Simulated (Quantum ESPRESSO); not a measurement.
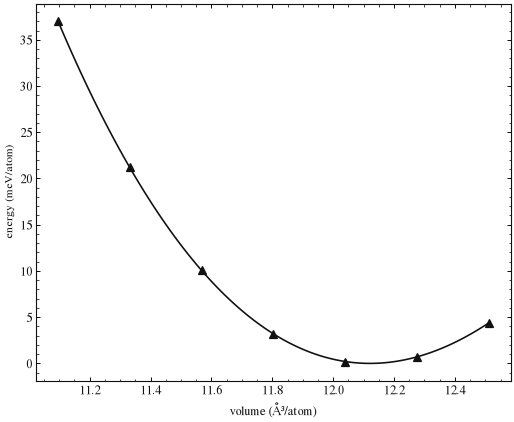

Plotted: energy against volume for MgO, space group P6_3mc (No. 186).

Starting cell:
```cif
data_structure
_symmetry_space_group_name_H-M 'P 1'
_symmetry_Int_Tables_number 1
_cell_length_a 3.3078
_cell_length_b 3.3078
_cell_length_c 4.9829
_cell_angle_alpha 90.000
_cell_angle_beta 90.000
_cell_angle_gamma 120.000
_cell_volume 47.22
loop_
_atom_site_label
_atom_site_type_symbol
_atom_site_fract_x
_atom_site_fract_y
_atom_site_fract_z
_atom_site_occupancy
Mg1 Mg 0.66667 0.33333 0.50216 1
Mg2 Mg 0.33333 0.66667 0.00216 1
O1 O 0.66667 0.33333 0.90244 1
O2 O 0.33333 0.66667 0.40244 1
```

How it was computed, with Quantum ESPRESSO 7.5: plane-wave DFT, no spin polarisation; energies at scaled volumes of the given cell, shape and fractions fixed, counted from the fit's minimum, third-order Birch-Murnaghan fit. Level: PBE.

- k mesh: 9×9×6
- occupations: Fermi–Dirac
- smearing width: 0.05 eV
- potentials: SSSP 1.3 efficiency PBE
- wave cutoff: 748.3 eV
- density cutoff: 5987 eV

From this curve and the settings, what does the calculation give for the pressure at the same points?

The pressure falls from 12.31 GPa at volume 11.10 Å³/atom to −3.65 GPa at 12.51 Å³/atom, and changes sign near 12.11 Å³/atom.

```tsv
volume (Å³/atom)	pressure (GPa)
11.10	12.31
11.33	8.95
11.57	5.90
11.80	3.14
12.04	0.65
12.28	-1.61
12.51	-3.65
```

Limits of the calculation: the atomic fractions, and in a volume scan the shape, are frozen while scaling, which makes layered, chain and framework solids too stiff.

The PBE equation of state behind this (4 atoms in its input) needed 2.6 min of wall time on one thread of Arm Neoverse V2. The command was `OMP_NUM_THREADS=1 pw.x -in pw.in > pw.out`. The host was shared with other jobs.
